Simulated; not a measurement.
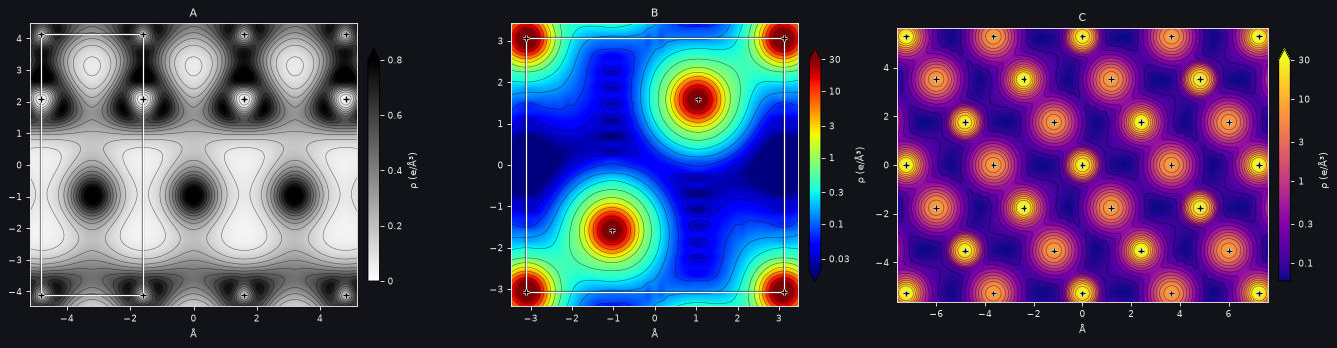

The valence electron density of 3 systems, each on a plane through atoms (crosses mark nuclei in the plane).

Theory: DFT, r2SCAN, plane waves, PAW.

System 1: BP, the (010) plane of the conventional cell. Space group R3m; started from the zincblende prototype, which need not be the ambient phase; changed on purpose from its base cell (shear 111 strain +5.0%); computed pressure about −7 GPa in this cell.

```
CELL_PARAMETERS angstrom
0.00000 -2.26832 2.26832
-2.26832 2.26832 0.00000
-4.76346 -4.76346 -4.76346
ATOMIC_POSITIONS crystal
B 0.00000 0.00000 0.99929
B 0.33333 0.66667 0.66596
B 0.66667 0.33333 0.33262
P 0.00000 0.00000 0.75071
P 0.33333 0.66667 0.41738
P 0.66667 0.33333 0.08404
```

System 2: MgZnO₂, the (110) plane of the conventional cell. Space group R-3m; a structure from a database of computed crystals, not necessarily the ambient phase; started from the database structure prototype, which need not be the ambient phase; changed on purpose from its base cell (epitaxial xy strain +1.5%); computed pressure about −4 GPa in this cell.

System 3: GeSe₂, the (010) plane of the conventional cell. Space group C2/m; started from the 1T (CdI2) bulk prototype, which need not be the ambient phase; changed on purpose from its base cell (uniaxial x strain +0.5%).

```
CELL_PARAMETERS angstrom
0.00000 -6.23247 0.00000
-3.61631 0.00000 0.00000
0.00000 0.00000 -6.14616
ATOMIC_POSITIONS crystal
Ge 0.50000 0.50000 0.00000
Ge 0.00000 0.00000 0.00000
Se 0.66669 0.00000 0.75791
Se 0.16669 0.50000 0.75791
Se 0.83331 0.50000 0.24209
Se 0.33331 0.00000 0.24209
```

### Which map belongs to which system?

Panel A is system 1, BP: the plane holds B and P. B–P (2.05 Å): ρ at the midpoint is about 0.8 e/Å³. Panel B is system 3, GeSe₂: the plane holds Ge and Se. Ge–Se (2.56 Å): ρ is about 0.47 e/Å³ halfway. Panel C is system 2, MgZnO₂: the plane holds Mg, Zn and O. Mg–O (2.12 Å): the density is about 0.32 e/Å³ at the midpoint.

Run times: 3 timed runs behind this (r2SCAN single point; inputs of 2 to 4 atoms) took 5.5 to 23 s of wall time each, on 4 threads of Intel Xeon at 2.5 GHz (Skylake/Cascade Lake). Launch command: `dft run input.yaml --threads 4 --pin off --max-ram 4608MiB --backend cpu --events-out ev --progress --plain --runs-dir out`. The hosts were shared, so the times are rough. The program was a development build.
